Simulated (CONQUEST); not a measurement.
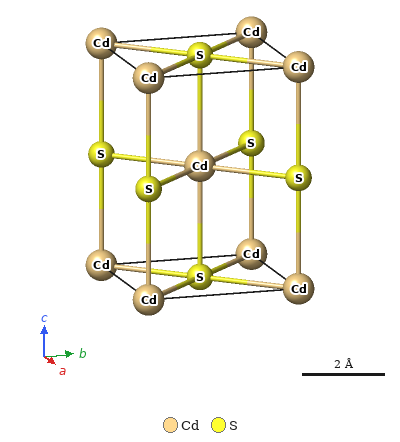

The structure as given in the input (ball-and-stick view of the cell of the calculation, seen slightly off an axis).

CdS: molecular dynamics (part 1 of 2)

System: CdS (4 atoms in the cell).
Method: Kohn-Sham DFT of a periodic cell, WC, PseudoDojo NC PBEsol, spin-polarised (CONQUEST 1.3).

The structure derives from a Materials Project entry.

### The input
```
IO.Title CdS
IO.Coordinates coords.dat
IO.FractionalAtomicCoords T
IO.Iprint 2
IO.Iprint_init 1
General.NumberOfSpecies 3
General.PseudopotentialType hamann
General.FunctionalType 104
General.DifferentFunctional T
AtomMove.TypeOfRun md
Grid.GridCutoff 100
DM.SolutionMethod diagon
Diag.MPMesh T
Diag.GammaCentred T
Diag.MPMeshX 3
Diag.MPMeshY 3
Diag.MPMeshZ 3
Diag.kT 0.00734986
minE.SCTolerance 1e-5
SC.MaxIters 100
IO.AtomChargeOutput T
Spin.SpinPolarised T
Spin.FixSpin F
SC.LinearMixingFactor 0.7
SC.MaxPulay 8
AtomMove.NumSteps 20
AtomMove.WriteExtXYZ T
AtomMove.OutputFreq 1
AtomMove.WriteXSF F
AtomMove.IonTemperature 300
AtomMove.Timestep 2
MD.Ensemble nvt
General.RNGSeed 601
MD.Thermostat nhc
MD.tauT 50
%block ChemicalSpeciesLabel
1 112.410 Cd_1
2 112.410 Cd_2
3 32.070 S
%endblock
%block Cd_1
Atom.SpinNeUp 10.2500
Atom.SpinNeDn 9.7500
%endblock
%block Cd_2
Atom.SpinNeUp 9.7500
Atom.SpinNeDn 10.2500
%endblock
%block S
Atom.SpinNeUp 3.0000
Atom.SpinNeDn 3.0000
%endblock
```

Machine: 1 thread of AMD EPYC (Zen 5), 176 GiB of memory available, shared host.

Command:
```bash
Conquest
```

### Log
```
Simulation cell dimensions:     7.2465 a0 x     7.3237 a0 x    10.6152 a0

      Atomic coordinates (a0)
         Atom         X         Y         Z  Species
            1    0.0000    0.0000    0.0000        1
            2    3.6233    3.6618    5.3076        2
            3    0.0000    0.0000    5.3076        3
            4    3.6233    3.6618    0.0000        3

         Monkhorst-Pack mesh:   3 x   3 x   3 gamma-centred
        This calculation includes non-local pseudopotentials,
         with a maximum core radius of      6.68472097

    Job title: CdS
    Job to be run: NVT MD run for    20 steps
      Initial ion temperature:   300.000K

    Ground state search:
      Support functions represented with PAO basis
      1:1 PAO to SF mapping
      Spin-polarised electrons; population difference free
      Solving for the K matrix using diagonalisation
      Using Fermi-Dirac smearing

    Integration grid size:     36 x   36 x   48

    Integration grid spacing:  0.201 a0 x 0.203 a0 x 0.221 a0

    Number of species:  3
    --------------------------------------------------------
    |   #  mass (au)  Charge (e)  SF Rad (a0)  NSF  Label  |
    --------------------------------------------------------
    |   1    112.410      20.000        7.077   13  Cd_1   |
    |   2    112.410      20.000        7.077   13  Cd_2   |
    |   3     32.070       6.000        6.413    9  S      |
    --------------------------------------------------------
          SCF tolerance:                 0.00001000
          SCF iterations:               100

    The functional used will be GGA WC

           radial cut-off to be used is taken to be max PAO cut-off radius for this species:    6.684721

           greatest ang. mom. for making density from PAOs:  2

           radial cut-off to be used is taken to be max PAO cut-off radius for this species:    6.684721

           greatest ang. mom. for making density from PAOs:  2

           radial cut-off to be used is taken to be max PAO cut-off radius for this species:    6.083497

           greatest ang. mom. for making density from PAOs:  2
    Minimum blocs/proc is      972. Maximum blocs/proc is      972
    set_atom_dens: In set_atomic_density, electrons (spin=1):      26.000000000000
    set_atom_dens: In set_atomic_density, electrons (spin=2):      26.000000000000
 matrix_size & matrix_size_padH =           44          44

    Screened ion int: energy:    -307.286771412617 Ha

    md_run: starting MD run with     20 steps
    init_md: MD ensemble is nvt
    init_vel: initial kinetic energy is     300.000 K
    init_thermo: starting
    init_nhc: Parameters:
       Number of NHC thermostats n_nhc =          5
       NHC velocity drag factor t_drag =      1.00000000
       Multiple time step order  n_mts =          1
       Yoshida-Suzuki order      n_ys  =          1
      YS time steps:          2.00
      ion  NHC masses:    0.721936    0.060161    0.060161    0.060161    0.060161
    init_thermo: Thermostat type: nhc
    init_thermo: Extended system: T
    init_thermo:Target temperature        T_ext =     300.00
    init_thermo:Coupling time period      tau_T =      50.00
    init_baro:Barostat type:   none
    init_baro:Extended system: T
      PulayMixSC: Starting Pulay mixing, A_up =  0.700 A_dn =  0.700
      PulayMixSC: Spin populations are to be relaxed.
          Harris-Foulkes Energy            :      -372.790860892479259 Ha
          Free Energy (E-TS)               :      -372.791764236584356 Ha
      PulayMixSC: Pulay iteration     1 residual:              0.30608E-02
          Harris-Foulkes Energy            :      -372.755395673094199 Ha
          Free Energy (E-TS)               :      -372.759909442367245 Ha
      PulayMixSC: Pulay iteration     2 residual:              0.13205E-02
          Harris-Foulkes Energy            :      -372.747719059664746 Ha
          Free Energy (E-TS)               :      -372.750385803311815 Ha
      PulayMixSC: Pulay iteration     3 residual:              0.43420E-03
          Harris-Foulkes Energy            :      -372.746518436465237 Ha
          Free Energy (E-TS)               :      -372.749486189142601 Ha
      PulayMixSC: Pulay iteration     4 residual:              0.63809E-05
      PulayMixSC: Reached SCF tolerance of  0.63809E-05 after      4 iterations
      | Number of electrons (u/d)=        26.000029       26.000029
      | GS Energy as E-(1/2)TS   =      -372.748002312803919 Ha
      | Free Energy as E-TS      =      -372.749486189142601 Ha
      |* Harris-Foulkes energy   =      -372.746518436465237 Ha
      |* DFT total energy        =      -372.746518179758425 Ha

      force: Maximum force :        0.00000000(Ha/a0) on atom         1 in z direction
      force: Force Residual:        0.00000000 Ha/a0
      force: Total stress:         -1.72468294    -0.04466008     4.75604929 GPa
      force: Average pressure:     -0.99556876 GPa

      get_E_and_F: Change in energy during last step of electronic optimisation:  0.12006E-02

    MD step:      0 KE:         0.00570018 Ha IntEnergy:        -372.74651844 Ha TotalEnergy:        -372.74081826 Ha
    Ionic temperature       :    300.00000000 K
    write_md_data: starting

    md_run: iteration     1
    integrate_pt: first call
    update_pos_and_box: starting

    Screened ion int: energy:    -307.286652800092 Ha

      PulayMixSC: Starting Pulay mixing, A_up =  0.700 A_dn =  0.700
      PulayMixSC: Spin populations are to be relaxed.
          Harris-Foulkes Energy            :      -372.746513157538175 Ha
          Free Energy (E-TS)               :      -372.749476639364048 Ha
      PulayMixSC: Pulay iteration     1 residual:              0.22784E-04
          Harris-Foulkes Energy            :      -372.746509731038429 Ha
          Free Energy (E-TS)               :      -372.749476261435632 Ha
      PulayMixSC: Pulay iteration     2 residual:              0.16296E-04
          Harris-Foulkes Energy            :      -372.746507377190483 Ha
          Free Energy (E-TS)               :      -372.749473144678689 Ha
      PulayMixSC: Pulay iteration     3 residual:              0.48101E-05
      PulayMixSC: Reached SCF tolerance of  0.48101E-05 after      3 iterations
      | Number of electrons (u/d)=        26.000024       26.000024
      | GS Energy as E-(1/2)TS   =      -372.747990260934557 Ha
      | Free Energy as E-TS      =      -372.749473144678689 Ha
      |* Harris-Foulkes energy   =      -372.746507377190483 Ha
      |* DFT total energy        =      -372.746506652406083 Ha

      force: Maximum force :        0.00201138(Ha/a0) on atom         2 in z direction
      force: Force Residual:        0.00160226 Ha/a0
      force: Total stress:         -1.47643717     0.27523915     5.00161108 GPa
      force: Average pressure:     -1.26680435 GPa

      get_E_and_F: Change in energy during last step of electronic optimisation:  0.23538E-05
    integrate_pt: second call

    MD step:      1 KE:         0.00513123 Ha IntEnergy:        -372.74650738 Ha TotalEnergy:        -372.74137615 Ha
    Ionic temperature       :    270.05635536 K
    Maximum force:               0.00201138 Ha/a0
    Force Residual:              0.00160226 Ha/a0
    Energy change:               0.00001106 Ha
    Conserved quantity H'   :   -372.74010944 Ha
    Components of conserved quantity
    Kinetic energy          :      0.00513123 Ha
    Potential energy        :   -372.74650738 Ha
    Nose-Hoover energy      :      0.00232197 Ha

      Simulation cell dimensions:     7.2465 a0 x     7.3237 a0 x    10.6152 a0

      Atomic coordinates (a0)
         Atom         X         Y         Z  Species
            1    7.2445    7.3162   10.6140        1
            2    3.6255    3.6627    5.3146        2
            3    0.0043    0.0148    5.3090        3
            4    3.6180    3.6704   10.5939        3
    get_T_and_KE: KE:     0.004635 Ha
    get_T_and_KE: T:    243.942738 K
    get_P_and_stress:  P:    -1.105431 GPa
    get_P_and_stress: PV:     0.000000 Ha
    write_md_data: starting

    md_run: iteration     2
    integrate_pt: first call
    update_pos_and_box: starting

    Screened ion int: energy:    -307.286341048270 Ha

      PulayMixSC: Starting Pulay mixing, A_up =  0.700 A_dn =  0.700
      PulayMixSC: Spin populations are to be relaxed.
          Harris-Foulkes Energy            :      -372.746465962543766 Ha
          Free Energy (E-TS)               :      -372.749429238477944 Ha
      PulayMixSC: Pulay iteration     1 residual:              0.17244E-04
          Harris-Foulkes Energy            :      -372.746464863324491 Ha
          Free Energy (E-TS)               :      -372.749428780000244 Ha
      PulayMixSC: Pulay iteration     2 residual:              0.70327E-05
      PulayMixSC: Reached SCF tolerance of  0.70327E-05 after      2 iterations
      | Number of electrons (u/d)=        26.000021       26.000021
      | GS Energy as E-(1/2)TS   =      -372.747946821662367 Ha
      | Free Energy as E-TS      =      -372.749428780000244 Ha
      |* Harris-Foulkes energy   =      -372.746464863324491 Ha
      |* DFT total energy        =      -372.746463511220270 Ha

      force: Maximum force :        0.00402312(Ha/a0) on atom         4 in z direction
      force: Force Residual:        0.00329582 Ha/a0
      force: Total stress:         -1.46780881     0.23492793     4.98180825 GPa
      force: Average pressure:     -1.24964246 GPa

      get_E_and_F: Change in energy during last step of electronic optimisation:  0.10992E-05
    integrate_pt: second call

    MD step:      2 KE:         0.00413363 Ha IntEnergy:        -372.74646486 Ha TotalEnergy:        -372.74233123 Ha
    Ionic temperature       :    217.55277642 K
    Maximum force:               0.00402312 Ha/a0
    Force Residual:              0.00329582 Ha/a0
    Energy change:               0.00004251 Ha
    Conserved quantity H'   :   -372.74000926 Ha
    Components of conserved quantity
    Kinetic energy          :      0.00413363 Ha
    Potential energy        :   -372.74646486 Ha
    Nose-Hoover energy      :      0.00310263 Ha

      Simulation cell dimensions:     7.2465 a0 x     7.3237 a0 x    10.6152 a0

      Atomic coordinates (a0)
         Atom         X         Y         Z  Species
            1    7.2427    7.3094   10.6129        1
            2    3.6276    3.6635    5.3208        2
            3    0.0082    0.0282    5.3104        3
            4    3.6133    3.6781   10.5745        3
    get_T_and_KE: KE:     0.003788 Ha
    get_T_and_KE: T:    199.345946 K
    get_P_and_stress:  P:    -1.117771 GPa
    get_P_and_stress: PV:     0.000000 Ha
    write_md_data: starting

    md_run: iteration     3
    integrate_pt: first call
    update_pos_and_box: starting

    Screened ion int: energy:    -307.285892924376 Ha

      PulayMixSC: Starting Pulay mixing, A_up =  0.700 A_dn =  0.700
      PulayMixSC: Spin populations are to be relaxed.
          Harris-Foulkes Energy            :      -372.746419158904303 Ha
          Free Energy (E-TS)               :      -372.749380688016231 Ha
      PulayMixSC: Pulay iteration     1 residual:              0.26790E-04
          Harris-Foulkes Energy            :      -372.746420497979329 Ha
          Free Energy (E-TS)               :      -372.749380911103060 Ha
[... 43 further cycles ...]
      PulayMixSC: Pulay iteration     3 residual:              0.97341E-05
      PulayMixSC: Reached SCF tolerance of  0.97341E-05 after      3 iterations
      | Number of electrons (u/d)=        26.000017       26.000017
      | GS Energy as E-(1/2)TS   =      -372.745187270948747 Ha
      | Free Energy as E-TS      =      -372.746598418799636 Ha
      |* Harris-Foulkes energy   =      -372.743776123097916 Ha
      |* DFT total energy        =      -372.743772579236463 Ha

      force: Maximum force :        0.01146253(Ha/a0) on atom         4 in z direction
      force: Force Residual:        0.00982760 Ha/a0
      force: Total stress:         -1.37901429    -0.55819654     3.27143801 GPa
      force: Average pressure:     -0.44474239 GPa

      get_E_and_F: Change in energy during last step of electronic optimisation: -0.39511E-06
    integrate_pt: second call

    MD step:     17 KE:         0.00601527 Ha IntEnergy:        -372.74377612 Ha TotalEnergy:        -372.73776086 Ha
    Ionic temperature       :    316.58314614 K
    Maximum force:               0.01146253 Ha/a0
    Force Residual:              0.00982760 Ha/a0
    Energy change:               0.00034064 Ha
    Conserved quantity H'   :   -372.73862033 Ha
    Components of conserved quantity
    Kinetic energy          :      0.00601527 Ha
    Potential energy        :   -372.74377612 Ha
    Nose-Hoover energy      :     -0.00084120 Ha

      Simulation cell dimensions:     7.2465 a0 x     7.3237 a0 x    10.6152 a0

      Atomic coordinates (a0)
         Atom         X         Y         Z  Species
            1    7.2079    7.2052   10.5997        1
            2    3.6657    3.6882    5.4157        2
            3    0.0543    0.2116    5.2662        3
            4    3.5556    3.7744   10.3320        3
    get_T_and_KE: KE:     0.005974 Ha
    get_T_and_KE: T:    314.430664 K
    get_P_and_stress:  P:    -0.236740 GPa
    get_P_and_stress: PV:     0.000000 Ha
    write_md_data: starting

    md_run: iteration    18
    integrate_pt: first call
    update_pos_and_box: starting

    Screened ion int: energy:    -307.261195999785 Ha

      PulayMixSC: Starting Pulay mixing, A_up =  0.700 A_dn =  0.700
      PulayMixSC: Spin populations are to be relaxed.
          Harris-Foulkes Energy            :      -372.743449561359057 Ha
          Free Energy (E-TS)               :      -372.746249728258647 Ha
      PulayMixSC: Pulay iteration     1 residual:              0.33943E-04
          Harris-Foulkes Energy            :      -372.743463838764001 Ha
          Free Energy (E-TS)               :      -372.746264164503543 Ha
      PulayMixSC: Pulay iteration     2 residual:              0.48371E-04
          Harris-Foulkes Energy            :      -372.743437568842126 Ha
          Free Energy (E-TS)               :      -372.746239683204749 Ha
      PulayMixSC: Pulay iteration     3 residual:              0.46514E-05
      PulayMixSC: Reached SCF tolerance of  0.46514E-05 after      3 iterations
      | Number of electrons (u/d)=        26.000016       26.000016
      | GS Energy as E-(1/2)TS   =      -372.744838626023466 Ha
      | Free Energy as E-TS      =      -372.746239683204749 Ha
      |* Harris-Foulkes energy   =      -372.743437568842126 Ha
      |* DFT total energy        =      -372.743437055641607 Ha

      force: Maximum force :        0.01249763(Ha/a0) on atom         4 in z direction
      force: Force Residual:        0.01065038 Ha/a0
      force: Total stress:         -1.43124061    -0.67707586     3.00148140 GPa
      force: Average pressure:     -0.29772164 GPa

      get_E_and_F: Change in energy during last step of electronic optimisation:  0.26270E-04
    integrate_pt: second call

    MD step:     18 KE:         0.00550723 Ha IntEnergy:        -372.74343757 Ha TotalEnergy:        -372.73793034 Ha
    Ionic temperature       :    289.84493521 K
    Maximum force:               0.01249763 Ha/a0
    Force Residual:              0.01065038 Ha/a0
    Energy change:               0.00033855 Ha
    Conserved quantity H'   :   -372.73877155 Ha
    Components of conserved quantity
    Kinetic energy          :      0.00550723 Ha
    Potential energy        :   -372.74343757 Ha
    Nose-Hoover energy      :     -0.00064952 Ha

      Simulation cell dimensions:     7.2465 a0 x     7.3237 a0 x    10.6152 a0

      Atomic coordinates (a0)
         Atom         X         Y         Z  Species
            1    7.2042    7.1958   10.5989        1
            2    3.6697    3.6917    5.4240        2
            3    0.0573    0.2260    5.2560        3
            4    3.5518    3.7807   10.3158        3
    get_T_and_KE: KE:     0.005397 Ha
    get_T_and_KE: T:    284.039171 K
    get_P_and_stress:  P:    -0.109824 GPa
    get_P_and_stress: PV:     0.000000 Ha
    write_md_data: starting

    md_run: iteration    19
    integrate_pt: first call
    update_pos_and_box: starting

    Screened ion int: energy:    -307.258320048334 Ha

      PulayMixSC: Starting Pulay mixing, A_up =  0.700 A_dn =  0.700
      PulayMixSC: Spin populations are to be relaxed.
          Harris-Foulkes Energy            :      -372.743124140687087 Ha
          Free Energy (E-TS)               :      -372.745900016250744 Ha
      PulayMixSC: Pulay iteration     1 residual:              0.19027E-04
          Harris-Foulkes Energy            :      -372.743115724093627 Ha
          Free Energy (E-TS)               :      -372.745899990345606 Ha
      PulayMixSC: Pulay iteration     2 residual:              0.12356E-04
          Harris-Foulkes Energy            :      -372.743119358761533 Ha
          Free Energy (E-TS)               :      -372.745899422149023 Ha
      PulayMixSC: Pulay iteration     3 residual:              0.87095E-05
      PulayMixSC: Reached SCF tolerance of  0.87095E-05 after      3 iterations
      | Number of electrons (u/d)=        26.000018       26.000018
      | GS Energy as E-(1/2)TS   =      -372.744509390455278 Ha
      | Free Energy as E-TS      =      -372.745899422149023 Ha
      |* Harris-Foulkes energy   =      -372.743119358761533 Ha
      |* DFT total energy        =      -372.743116490551699 Ha

      force: Maximum force :        0.01324860(Ha/a0) on atom         4 in z direction
      force: Force Residual:        0.01117760 Ha/a0
      force: Total stress:         -1.52907219    -0.81631292     2.71399307 GPa
      force: Average pressure:     -0.12286932 GPa

      get_E_and_F: Change in energy during last step of electronic optimisation: -0.36347E-05
    integrate_pt: second call
```
